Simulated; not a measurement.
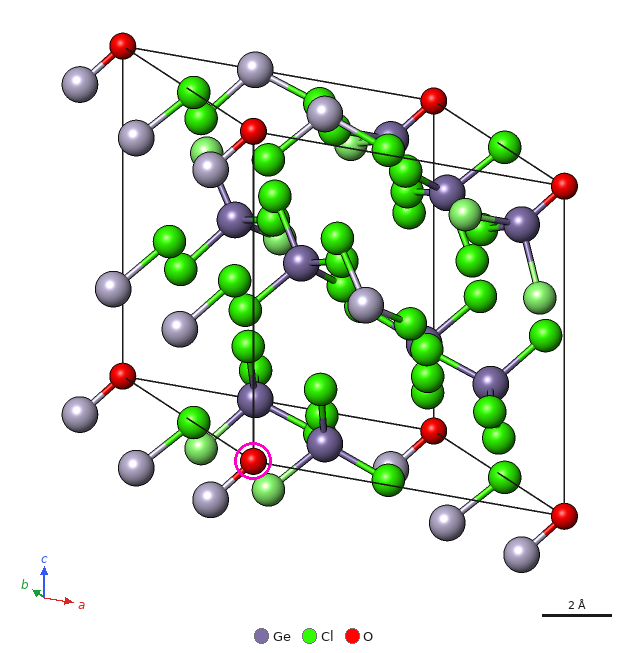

The crystal in a ball-and-stick representation, seen slightly off an axis. Atoms at the boundary of the simulation cell (the box) are drawn once for each face, edge or corner they touch. The first bonded neighbours in the surrounding cells are also shown, in fainter colours.

Cell parameters: a = 9.690 Å, b = 12.902 Å, c = 9.774 Å, α = 90.00°, β = 103.07°, γ = 90.00°.

The composition is Ge₈Cl₃₁O.

Question: Give the coordination environment of Cl.

Answer: One Ge at about 2.1 to 2.2 Å.

Question: Describe the circled atom and its bonds.

Answer: It is the only oxygen atom in the cell, bonded to one Ge at about 1.7 Å.

Question: Describe the connectivity.

Answer: The bonds build separate GeCl3O and GeCl4 groups.

Origin of the cell: a measured structure from the Crystallography Open Database, repeated into a supercell with a point defect put in. The atoms were relaxed in a fixed cell with the program, DFT, PBE, plane-wave PAW, scalar-relativistic.

The run behind this (40 atoms in its input) took 8.7 min of wall time on 4 threads of Arm Neoverse V1, with a peak memory of 5.3 GiB. The host was shared with other jobs. The program was a development build.
